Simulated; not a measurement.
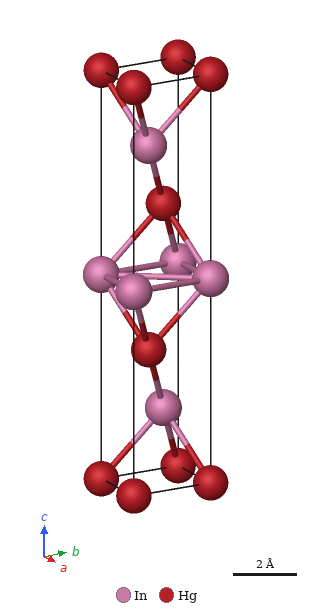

This is a symmetric starting cell of InHg. Style: ball-and-stick. Shown: the conventional cell (3 times the calculation's cell), slightly off an axis. Lengths and directions refer to the drawn axes.

Method: DFT PBE, scalar-relativistic, plane waves, PAW. Settings: plane-wave cutoff 420 eV; k-point mesh 15 × 15 × 15; occupations gaussian; smearing width 0.1 eV; no spin polarisation.

The variant: The cell is strained by +3.8 % along c and −5.2 % across it (volume −6.6 %), the atoms keeping their fractional coordinates. No relaxation follows. The starting cell wasn't computed here and needn't be at equilibrium, so the pressure needn't be due to the change alone.

What is the effect?

Answer. The pressure is 8.6 GPa (not all of it need come from the change, since the unchanged cell can be under pressure at this level too). The principal stresses (compression positive) are 8.9 GPa along c and 8.4 GPa across it. All forces vanish by symmetry. Among the bonded contacts that change: In–In 3.572 → 3.388 Å, Hg–In 3.012 → 3.003 Å. The space group stays R-3m (No. 166).

The changed structure in the same view:

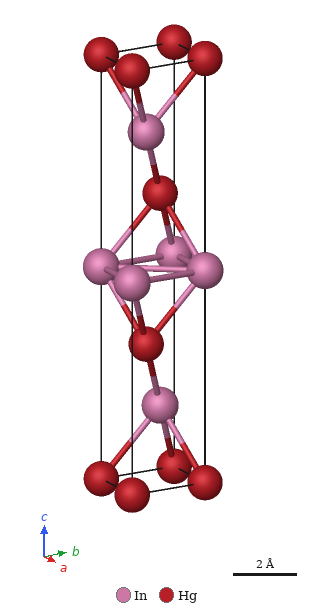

Timing: the PBE single point behind this (2 atoms in its input) took 26 s on one thread (processor not recorded). Launch command: `dft run input.yaml --threads 1 --pin off --max-ram 1331MiB --backend cpu --events-out ev --progress --plain --runs-dir out`. The program was a development build.
